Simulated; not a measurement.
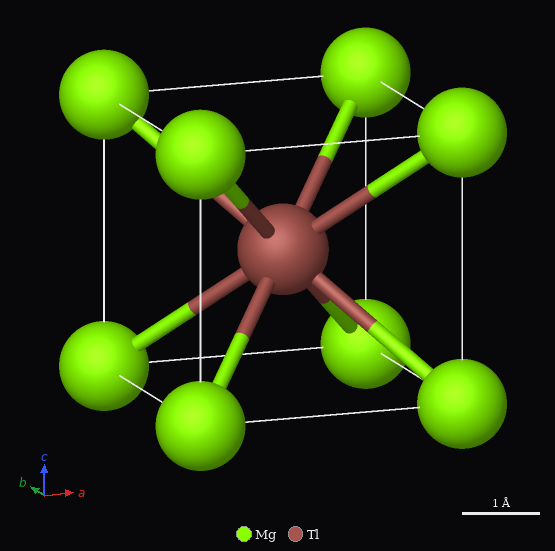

The image is a ball-and-stick drawing of a crystal, viewed slightly off an axis. The lines enclose the conventional unit cell; boundary atoms appear with their images. Cell: a = 3.63 Å, b = 3.63 Å, c = 3.63 Å, α = 90.00°, β = 90.00°, γ = 90.00°.

It goes back to a structure as deposited in the Crystallography Open Database. Earlier steps of the study may have refined or changed the cell and positions. It went into a calculation with the program.

Characterise what is shown.

Its composition is MgTl. The atoms follow space group Pm-3m (No. 221); the Bravais lattice is primitive cubic. The prototype is caesium chloride (CsCl, B2) type. Counting shared atoms by their share gives 1 Mg, 1 Tl, or 2 atoms. The coordination shell of Mg holds eight Tl in a cubic arrangement at about 3.1 Å. Each Tl is bonded to eight Mg in a cubic arrangement at about 3.1 Å. The bonds build a three-dimensional framework.

The numbers come from DFT r2SCAN, scalar-relativistic, plane waves, PAW, using a kinetic-energy cutoff of 500 eV, the zone sampled with 12×12×12 points, Gaussian smearing of 0.1 eV, no spin polarisation.

Is the electronic structure metallic or gapped?

A metal: bands cross the Fermi level.

What net charge does each kind of atom have (Bader)?

Mg +1.41 e; Tl -1.41 e.

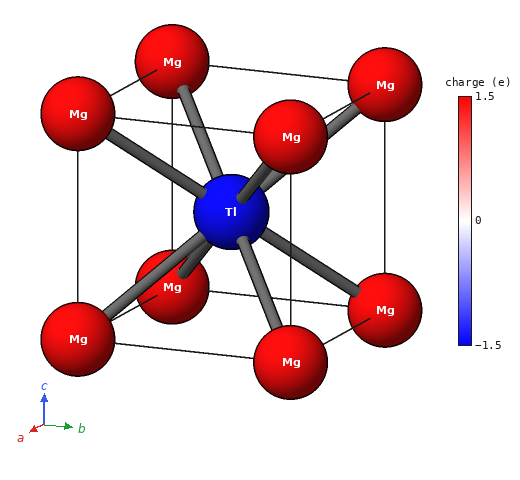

The atoms coloured by those charges. The run's cell of 2 atoms is drawn.

Can this geometry be taken as optimised?

Yes. All forces vanish to within 0.01 eV/Å. The pressure is 0.0 GPa, close to zero.

Cost: a run of the r2SCAN single point behind this (2 atoms in its input) took 35 s on one thread of Arm Neoverse V1, with a peak memory of 0.44 GiB. Launch command: `dft run input.yaml --threads 1 --pin off --max-ram 2560MiB --backend cpu --events-out ev --progress --plain --runs-dir out`. The host was shared, and the program was a development build.
